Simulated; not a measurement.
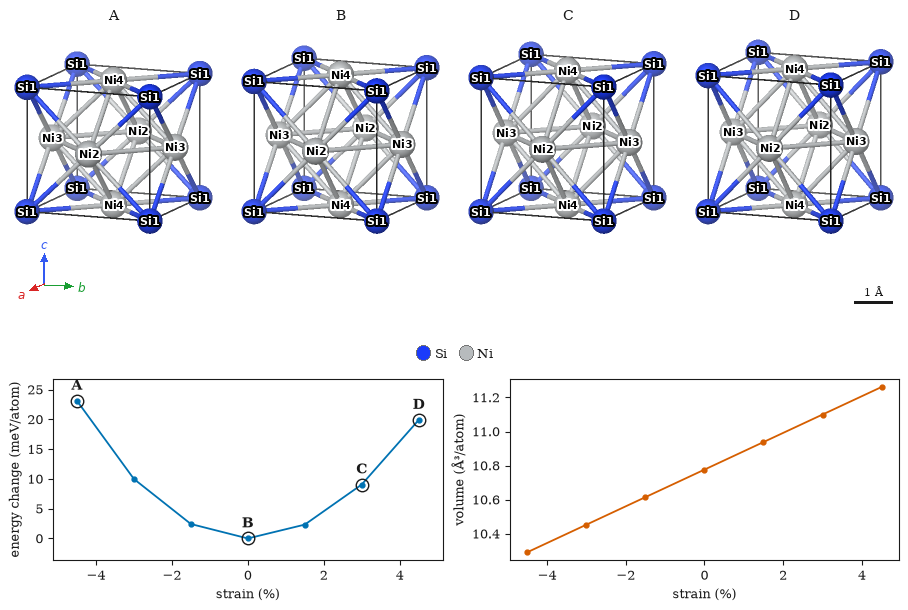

Members of a series of calculations on crystalline SiNi3 (set up in Pm-3m), marked on the first curve. Style: ball-and-stick. Shown: the cell of the calculation, slightly off an axis.

Method: DFT PBE, scalar-relativistic, plane waves, PAW. Settings: plane-wave cutoff 420 eV; k-point mesh 14 × 14 × 14; occupations gaussian; smearing width 0.1 eV; no spin polarisation.

Q: Describe the series.

A: Strain along c alone, the other axes held, atoms relaxed. A (strain −4.5 %): energy change 23.1 meV/atom, volume 10.29 Å³ per atom. B (strain 0.0 %): energy change 0.0 meV/atom, volume 10.78 Å³ per atom. C (strain 3.0 %): energy change 9.1 meV/atom, volume 11.10 Å³ per atom. D (strain 4.5 %): energy change 19.9 meV/atom, volume 11.26 Å³ per atom. The rest compares A with D. Cell: a = b unchanged at 3.506 Å, c 3.348 → 3.664 Å (+9.4 %). Volume +9.4 %. Among the bonded contacts that change: Ni–Ni 2.424 → 2.536 Å, Ni–Si 2.424 → 2.536 Å.

Limits of the set-up: an element that often carries a moment was run without spin polarisation.

Run times: 7 of the runs behind this (PBE single point; inputs of 4 atoms) needed 7.1 to 11 s of wall time each (median 9.2 s), on one thread of Arm Neoverse V2 or Intel Xeon 6975P-C (Granite Rapids). The hosts were shared, and the program was a development build.
